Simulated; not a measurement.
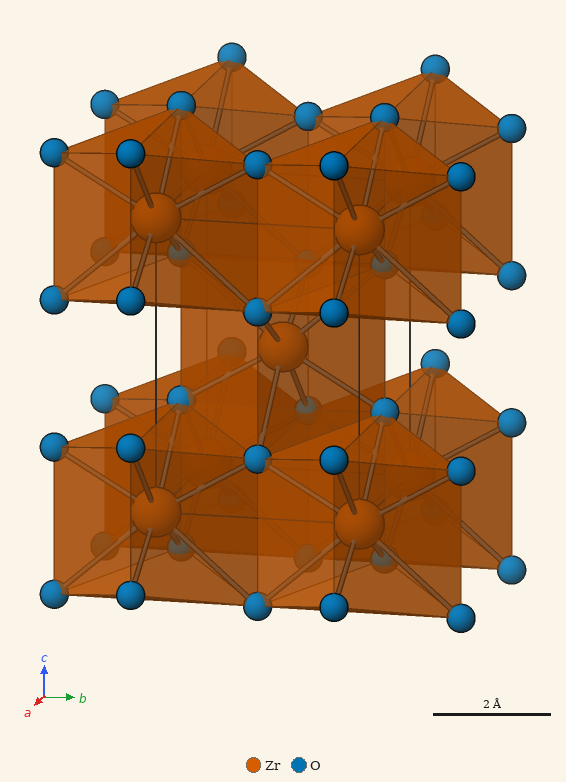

**Figure 1.** The structure as given in the input (polyhedral view of the cell of the calculation, seen slightly off an axis; polyhedra are completed across the faces of the cell). An atom can appear more than once, as a periodic image.

ZrO₂: single-point calculation

The run: single-point calculation of ZrO₂ (6 atoms in the cell). Method and program: DFT, PBE, paw_fr, spin-orbit coupling.

The structure derives from an entry of the Crystallography Open Database.

The input:
```yaml
crystal:
  lattice:
    - [3.590767769369, -4.264142333593e-35, 0.0]
    - [-4.264142333593e-35, 3.590767769369, 0.0]
    - [0.0, 0.0, 5.19238471785]
  atoms:
    - { symbol: Zr, position: [8.891146211967e-37, -4.707077406336e-37, 0.0] }
    - { symbol: Zr, position: [0.5, 0.5, 0.5] }
    - { symbol: O, position: [-1.830530102464e-36, 0.5, 0.2006086328603] }
    - { symbol: O, position: [6.799111809151e-37, 0.5, 0.7006086328603] }
    - { symbol: O, position: [0.5, 3.661060204928e-37, 0.2993913671397] }
    - { symbol: O, position: [0.5, -5.23008600704e-38, 0.7993913671397] }
basis:
  ecutwfc: 420
  ecutrho_ratio: 4
kpoints:
  mp_grid: { grid: [6, 6, 6] }
hamiltonian:
  xc: pbe
  pseudopotentials: { kind: paw_fr }
scf:
  occupations: { method: gaussian, width: 0.05 }
output:
  forces: true
  stress: true
magnetization:
  noncollinear: true
  spin_orbit: true
accuracy: low
```

Run on 4 threads of Arm Neoverse V1, 24 GiB of memory available, shared host.

Command:
```bash
dft run input.yaml --threads 4 --pin off --max-ram 8192MiB --backend cpu --events-out ev --progress --plain --runs-dir out
```

Log:
```
Engine: dft, aarch64-unknown-linux-gnu
Pseudopotentials: kind: paw_fr
Pseudopotential: Zr, paw_fr, valence charge 12, recommended cutoff 420 eV (normal), Zr.paw#standard-fr
Pseudopotential: O, paw_fr, valence charge 6, recommended cutoff 420 eV (normal), O.paw#standard-fr
Functional definition: PBE
  parameter kappa = 0.804
  parameter beta = 0.06672455060314922
  exchange = pbe_x(kappa = kappa, mu = beta*pi^2/3)
  correlation = pbe_c(beta = beta)
non-collinear run that drives no moment, with spin-orbit: no starting moment large enough to seed its density (crystal.atoms[].spin), no starting occupations that ask for one, no magnetisation constraint and no magnetic field, so the semilocal B_xc is pinned to zero
Crystal: 6 atoms, lattice volume = 66.949 Å³
Basis set: ecut = 420 eV, 1297 PW (Γ), exchange–correlation on 50×50×72 points (8 copies of the dense FFT grid, shifted against one another)
Bands: 60, of which v1, the nominal top of the filled ones, is band 48 counted from 1 (47 counted from 0)
Symmetry: 16 space group operations + 16 with time reversal
Magnetic group: BNS 137.508 (UNI 1168), of the structure as read, at distance tolerance 4.1e-5 Å
k-points: 40 of 216
Projection manifold: j_resolved (fully-relativistic pseudo-atomic orbitals)
Non-local potential: Zr, projectors of the file, l = 0: 3, l = 1: 4, l = 2: 4, l = 3: 4
Non-local potential: O, projectors of the file, l = 0: 2, l = 1: 4, l = 2: 2
PAW form: soft (Blöchl's): semilocal exchange-correlation on the pseudo side does not see the compensation charge
PAW one-centre angular grid: Zr, 590 points (default); XC on 64 Gauss nodes
PAW one-centre angular grid: O, 110 points (default); XC on 64 Gauss nodes
Initial density: superposition of atomic densities (chi_scale 0.1, normalization cell, long waves kept (reshape's long-wave potential 0.00 eV rms))
Initial wavefunctions: pseudopotential atomic-orbital guess
Functional: x = pbe(κ = 0.804, μ = 0.2195149727645171), c = pbe(β = 0.06672455060314922)
SCF iter   1: F=—  HF=-10649.783673 eV  |F-HF|=—  |Δ(HF+E_count)|=         —  Δρ=5.97e-2  dr2=2.23e0  dr2_m=0.00e0 (ungated)  ethr=3.10e-3  |M|=0.00e0 ∫|m|=0.00e0 μB  |m|>n=0.0e0 m-floor=0.0e0 τ_xc=0.0e0  β_m=0.30  ⟨swp⟩=6.0  Hψ=5697  notcnv=0
preconditioner: auto → Resta (q_TF=auto, 2.581 Å⁻¹)  ε∞=4.1  [insulator: Δε(μ)=4.291 eV  Ē_g=16.967 eV  σ=0.050 eV  W_gap=1.00  n_scr=20 (ndim 8)  ℏωp=30.1 eV  f_vac=0.000  D(μ)=0.00/eV (n_scr^D=0)  ε∞_Penn≈4.1]
spin=Noncollinear: Resta preconditioning applied to the charge; magnetization (m_x, m_y, m_z) channels mix plain (no charge-response kernel on spin).
SCF iter   2: F=—  HF=-10649.554571 eV  |F-HF|=—  |Δ(HF+E_count)|=   2.29e-1  Δρ=4.08e-2  dr2=9.13e-1  dr2_m=0.00e0 (ungated)  ethr=3.10e-3  |M|=0.00e0 ∫|m|=0.00e0 μB  |m|>n=0.0e0 m-floor=0.0e0 τ_xc=0.0e0  β_m=0.51  ⟨swp⟩=2.2  Hψ=1658  notcnv=0  defer=84
SCF iter   3: F=—  HF=-10649.505258 eV  |F-HF|=—  |Δ(HF+E_count)|=   4.93e-2  Δρ=1.50e-2  dr2=1.54e-1  dr2_m=0.00e0 (ungated)  ethr=1.90e-3  |M|=0.00e0 ∫|m|=0.00e0 μB  |m|>n=0.0e0 m-floor=0.0e0 τ_xc=0.0e0  β_m=0.60  ⟨swp⟩=3.0  Hψ=2148  notcnv=0  defer=154
SCF iter   4: F=—  HF=-10649.513830 eV  |F-HF|=—  |Δ(HF+E_count)|=   8.57e-3  Δρ=3.58e-3  dr2=7.64e-3  dr2_m=0.00e0 (ungated)  ethr=3.22e-4  |M|=0.00e0 ∫|m|=0.00e0 μB  |m|>n=0.0e0 m-floor=0.0e0 τ_xc=0.0e0  β_m=0.80  ⟨swp⟩=3.0  Hψ=1976  notcnv=0  defer=160
SCF iter   5: F=—  HF=-10649.519590 eV  |F-HF|=—  |Δ(HF+E_count)|=   5.76e-3  Δρ=7.59e-4  dr2=3.79e-4  dr2_m=0.00e0 (ungated)  ethr=1.59e-5  |M|=0.00e0 ∫|m|=0.00e0 μB  |m|>n=0.0e0 m-floor=0.0e0 τ_xc=0.0e0  β_m=0.90  ⟨swp⟩=2.0  Hψ=1730  notcnv=0  defer=160
SCF iter   6: F=—  HF=-10649.520158 eV  |F-HF|=—  |Δ(HF+E_count)|=   5.69e-4  Δρ=1.60e-4  dr2=9.31e-6  dr2_m=0.00e0 (ungated)  ethr=7.90e-7  |M|=0.00e0 ∫|m|=0.00e0 μB  |m|>n=0.0e0 m-floor=0.0e0 τ_xc=0.0e0  β_m=0.95  ⟨swp⟩=2.1  Hψ=1722  notcnv=0  defer=160
SCF iter   7: F=—  HF=-10649.520175 eV  |F-HF|=—  |Δ(HF+E_count)|=   1.67e-5  Δρ=1.77e-5  dr2=1.28e-7  dr2_m=0.00e0 (ungated)  ethr=1.94e-8  |M|=0.00e0 ∫|m|=0.00e0 μB  |m|>n=0.0e0 m-floor=0.0e0 τ_xc=0.0e0  β_m=0.97  ⟨swp⟩=2.0  Hψ=2080  notcnv=0  defer=160
SCF iter   8: F=-10649.520176 eV  HF=-10649.520176 eV  |F-HF|=1.35e-8  |Δ(HF+E_count)|=   4.56e-7  Δρ=2.81e-6  dr2=2.48e-9  dr2_m=0.00e0 (ungated)  ethr=2.08e-10  |M|=0.00e0 ∫|m|=0.00e0 μB  |m|>n=0.0e0 m-floor=0.0e0 τ_xc=0.0e0  ⟨swp⟩=4.0  Hψ=4022  notcnv=0
SCF 1 converged in 8 iterations: F = -10649.520176 eV  dr2 = 2.48e-9
  greatest PAW one-centre occupation: 0.995 electrons in one spin orbital (limit 2), on the Zr atom at site 1 (counted from 0), in its partial waves of l = 0
```

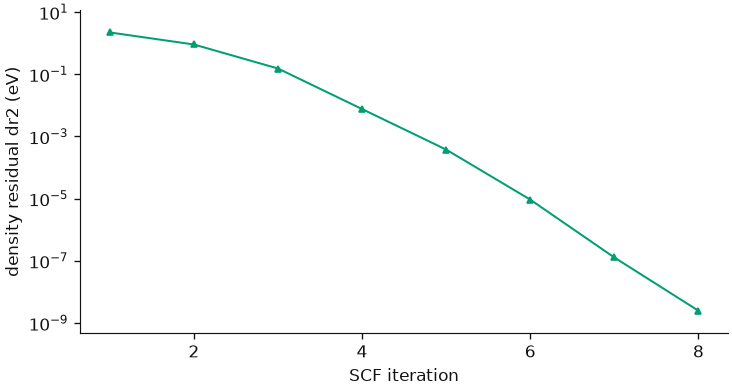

**Figure 2.** Convergence of the self-consistent field: density residual dr2 against the SCF iteration. The residual falls at every step.

```
SCF converged after 8 iterations
Magnetization: |M| = 0.0000 μB,  M = (+0.0000, +0.0000, +0.0000) μB
Absolute magnetization: 0.0000 μB (∫|m|)
  site 0: m = (+0.0000, +0.0000, +0.0000) μB, |m| = 0.0000 μB  (R = 0.86 Å)
  site 1: m = (+0.0000, +0.0000, +0.0000) μB, |m| = 0.0000 μB  (R = 0.86 Å)
  site 2: m = (+0.0000, +0.0000, +0.0000) μB, |m| = 0.0000 μB  (R = 0.86 Å)
  site 3: m = (+0.0000, +0.0000, +0.0000) μB, |m| = 0.0000 μB  (R = 0.86 Å)
  site 4: m = (+0.0000, +0.0000, +0.0000) μB, |m| = 0.0000 μB  (R = 0.86 Å)
  site 5: m = (+0.0000, +0.0000, +0.0000) μB, |m| = 0.0000 μB  (R = 0.86 Å)
Free energy (F): -10649.520176 eV
Harris-Foulkes:  -10649.520176 eV  (|F-HF|=1.35e-8)
Internal energy: -10649.520176 eV  (E = F + TS)
E sigma→0 (E₀):  -10649.520176 eV
Fermi energy:    13.320240 eV
--- Per-component energies (eV) ---
  E_band       = -136.653808
  E_kinetic    = 1376.888875
  E_local      = -2330.189075  (includes V_loc(G=0)·N_el)
  E_nonlocal   = 343.126273
  E_hartree    = 770.049694
  E_xc         = -624.153922
  E_vxc        = -765.975666  (∫ρ·V_xc dr)
  E_paw        = -6539.738641  (= ΣΔE_a)
  E_vpaw       = -300.613740  (= ΣTr[D̂ρ^β])
  E_aug_tail   = 0.010077  (compensation charges beyond the density's cutoff)
  E_ewald      = -3645.513458
  E_smearing   = -0.000000  (= −TS)
  E_closure    = -0.000000  (closes the sum)
  Σ components = -10649.520176   (vs F -10649.520176, Δ=0.00e0)
--- Forces (eV/Å), atoms counted from 1 ---
  atom   1  Zr    -0.00000000     0.00000000     0.00000000
  atom   2  Zr     0.00000000     0.00000000     0.00000000
  atom   3  O      0.00000000     0.00000000     0.00126671
  atom   4  O     -0.00000000     0.00000000     0.00126671
  atom   5  O     -0.00000000     0.00000000    -0.00126671
  atom   6  O      0.00000000     0.00000000    -0.00126671
  max |Σ_I F_I| component: 3.47e-18 eV/Å
--- Stress (GPa, compression-positive) ---
        5.936810       0.000000      -0.000000
        0.000000       5.936810       0.000000
       -0.000000       0.000000       5.892899
  P = ⅓ Tr σ = 5.9222 GPa (59.222 kbar)
```

Key numbers:

- outcome: converged
- space group (tolerance 0.01 Å): P4₂/nmc (137)
- electrons treated: 48
- free energy: −10649.5202 eV
- Fermi energy: 13.320 eV
- net moment of the cell: 0.00 μB
- integrated absolute moment: 0.00 μB
- pressure: 5.92 GPa
- largest force (length of the vector): 0.001 eV/Å
- wall time: 8.6 s (CPU time 33 s)
- peak memory: 0.72 GiB

Remarks:

Settings chosen away from the usual ones: hamiltonian.pseudopotentials = {"kind": "paw_fr"}, magnetization = {"noncollinear": true, "spin_orbit": true}, accuracy = "low". These settings are looser than, or depart from, a standard set-up, so the numbers are not reference values for this system. The input asks for low accuracy.
